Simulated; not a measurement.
**Ni: density, localisation and related maps**

Input file:

```
crystal:
  lattice:
    - [5.401942273, 0.0, 0.0]
    - [0.0, 5.401942273, 0.0]
    - [-1.6205826819, -0.5401942273, 1.7165924868]
  atoms:
    - { symbol: Ni, position: [0.0, 0.0, 0.0], spin: 0.7 }
    - { symbol: Ni, position: [0.2, 0.4, 0.0], spin: 0.7 }
    - { symbol: Ni, position: [0.4, 0.8, 0.0], spin: 0.7 }
    - { symbol: Ni, position: [0.6, 0.2, 0.0], spin: 0.7 }
    - { symbol: Ni, position: [0.8, 0.6, 0.0], spin: 0.7 }
basis:
  ecutwfc: 420
kpoints:
  mp_grid: { grid: [7, 7, 20] }
hamiltonian:
  xc: lda
scf:
  occupations: { method: gaussian, width: 0.1 }
output:
  forces: true
  stress: true
  eigenvalues: true
  populations: true
  write_density: true
  write_potential: true
  elf: true
  volumetric_format: npy
magnetization:
  spin_polarized: true
relax:
  adjacent_minimum: "off"
  f_tol: 0.01
  max_steps: 50
  cell: { fix: [a, b, gamma], stress_tol: 0.1 }
```

Command:

```sh
dft run input.yaml --threads 8 --pin off --max-ram 20480MiB --backend cpu --events-out ev --progress --plain --runs-dir out
```

The fields are those of the relaxed geometry.

Space group I4/mmm; a cell that goes back to a database of computed crystals (as listed there, or changed since), not necessarily the ambient phase; spin-polarised.

All numbers below come from an electronic-structure code, DFT LDA, scalar-relativistic, plane waves, PAW.

Core electrons are frozen (PAW), and the valence fields are smoothed inside the atomic spheres.

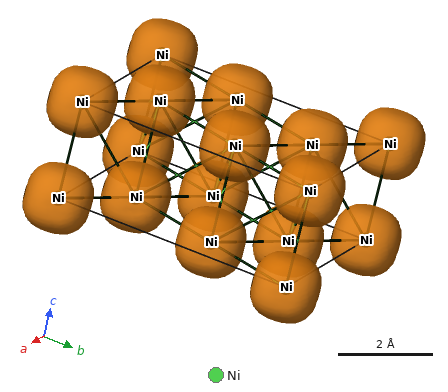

Figure 1. Isosurface of the spin density (up minus down) at +0.04 e/Å³ (orange), seen slightly off an axis. Sticks mark near contacts.

Describe the spin distribution.

Answer. The largest spin moments sit on Ni: +0.6 μB (×5) in one cell of 5 atoms: parallel main moments (a ferromagnetic arrangement) in this solution. The cell of the calculation (5 atoms) carries 3.0 μB of net spin moment.

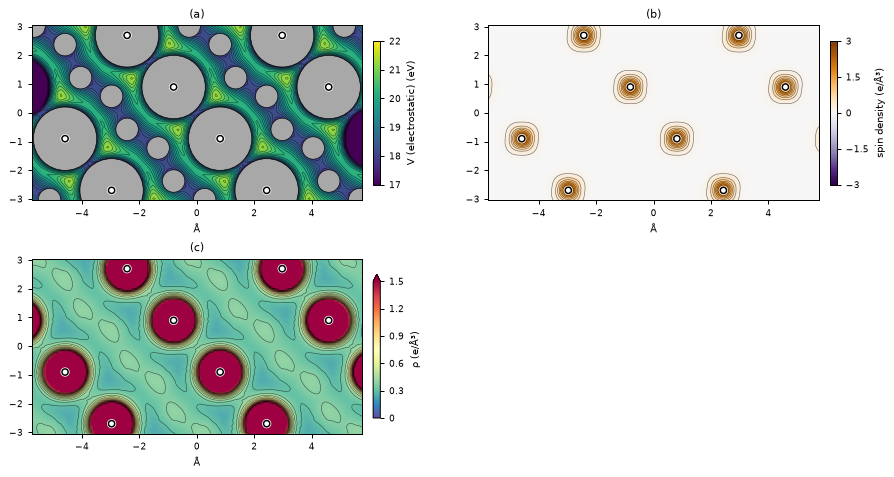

Figure 2. (a) electrostatic potential energy of an electron; (b) spin density; (c) valence charge density (pseudo) on the (010) plane of the calculation cell. Circles mark the nuclei in the plane (Ni). Grey discs cover the atomic cores in the potential map.

What does the map show?

Answer. Atoms in the plane: Ni.
Ni–Ni (2.42 Å): ρ at the midpoint is about 0.37 e/Å³.
Between the atoms the lowest density in this plane is 0.24 e/Å³.

Outside the cores the potential energy rises away from the atoms and is highest about 1.4 Å from the nearest atoms; its zero is arbitrary.

Does the calculation make it a metal, or give it a gap?

Answer. It is gapless in this calculation (a metal or semimetal).

Timing: the LDA cell relaxation behind this (5 atoms in its input) took 2 min on 8 threads of AMD EPYC (Zen 3), with a peak memory of 2.2 GiB. The host was shared with other jobs. The program was a development build.
